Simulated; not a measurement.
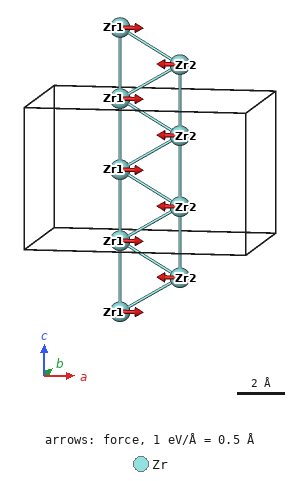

Starting geometry of a wire of composition Zr with the computed forces as red arrows. Style: ball-and-stick. Shown: the 2 repeat of the cell, with the vacuum cut short, slightly off an axis.

Case: strip chain of atoms.

Level of theory: DFT PBE, scalar-relativistic, plane waves, PAW. Set-up: plane-wave cutoff 420 eV; k-point mesh 1 × 1 × 21; occupations gaussian; smearing width 0.05 eV; collinear spin; cell relaxed at fixed a, b, alpha, beta, gamma; force threshold 0.01 eV/Å; at most 45 steps.

**What follows when this structure is relaxed?**

It isn't relaxed: the largest force vector, on Zr atoms, is 2.06 eV/Å. The atoms end up moving mostly along the starting forces (cosine between the two patterns 1.00). The energy falls by 0.493 eV per cell of the calculation in 5 accepted moves (6 points after the start). The largest force component goes from 2.1 to 0.0042 eV/Å. The SCF was repeated once at an unchanged geometry on a basis and grid sized afresh for the cell, which shifted the energy by 0.3 meV per cell of the calculation at most. The largest moves relative to the structure's centre, 0.14 Å, are those of Zr1 and Zr2. Along the periodic axis the drawn cell goes c 6.108 → 5.698 Å (−6.7 %). Among the contacts that change: Zr1–Zr2 3.009 → 2.725 Å, Zr1–Zr1 3.054 → 2.849 Å. Bond angles that change, for instance: Zr2–Zr1–Zr2 61.0° → 63.0°. The program noted that the starting moments weren't kept.

Limits of the set-up: the k-point mesh may be coarse for a cell with partly filled bands.

Cost: the PBE cell relaxation behind this (2 atoms in its input) needed 52 s of wall time on 2 threads of Intel Xeon Platinum 8375C (Ice Lake). Launch command: `dft run input.yaml --threads 2 --pin off --max-ram 5120MiB --backend cpu --events-out ev --progress --plain --runs-dir out`. The host was shared, and the program was a development build.
